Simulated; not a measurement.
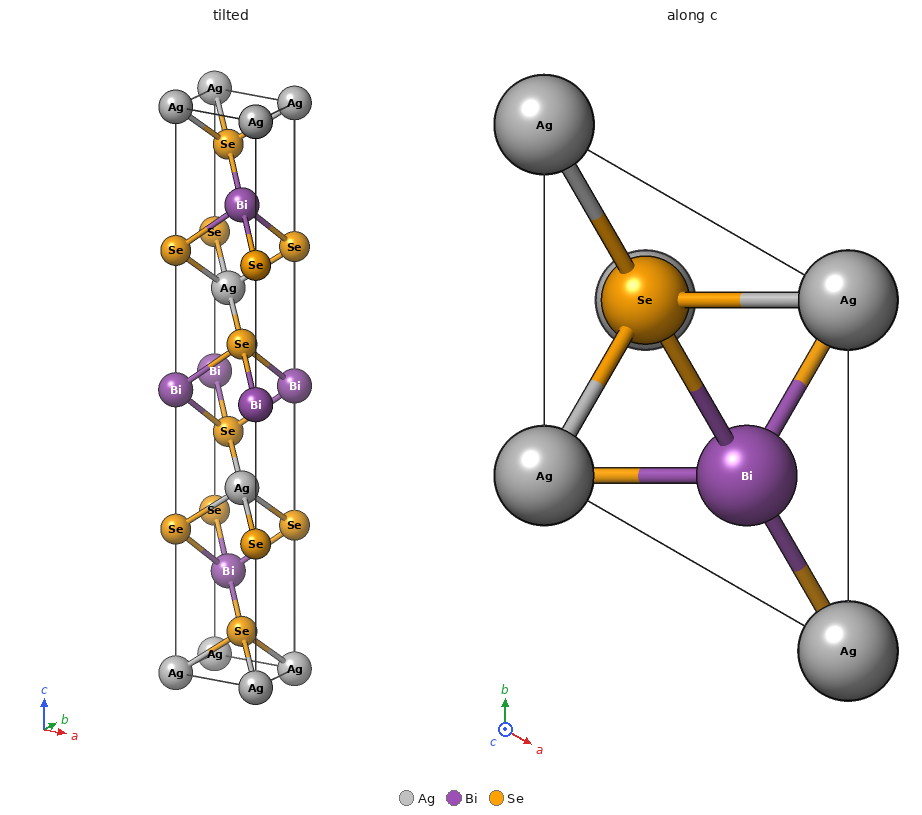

Ball-and-stick representation of a periodic structure, projected slightly off an axis and along the c axis. The wireframe shows the conventional unit cell.

Size of the cell: a = 4.17 Å, b = 4.17 Å, c = 19.75 Å, α = 90.00°, β = 90.00°, γ = 120.00°.

The bonds drawn are Ag–Se up to 3.44 Å, Bi–Se up to 3.48 Å (cut-off distances).

### Read off the composition.

AgBiSe$_{2}$. The cell holds 3 Ag, 3 Bi, 6 Se, counting shared atoms by their share.

### Which of the Bravais lattices applies?

Rhombohedral (trigonal R) lattice; the crystal system is trigonal.

### What space-group symmetry does the structure have?

R-3m (No. 166), with Ag on 3a, Bi on 3b and Se on 6c.

Origin of the cell: a structure listed in the Materials Project. Earlier steps of the study may have refined or changed the cell and positions. A calculation with the program used it as input.

At this level of theory the cell isn't at rest (stretched, at -4 GPa), so its distances can differ from those at equilibrium, the more so the softer the solid.

Run time: the run behind this (4 atoms in its input) took 56 s of wall time on one thread (processor not recorded). The command was `dft run input.yaml --threads 1 --pin off --max-ram 3072MiB --backend cpu --events-out ev --progress --plain --runs-dir out`. The program was a development build.
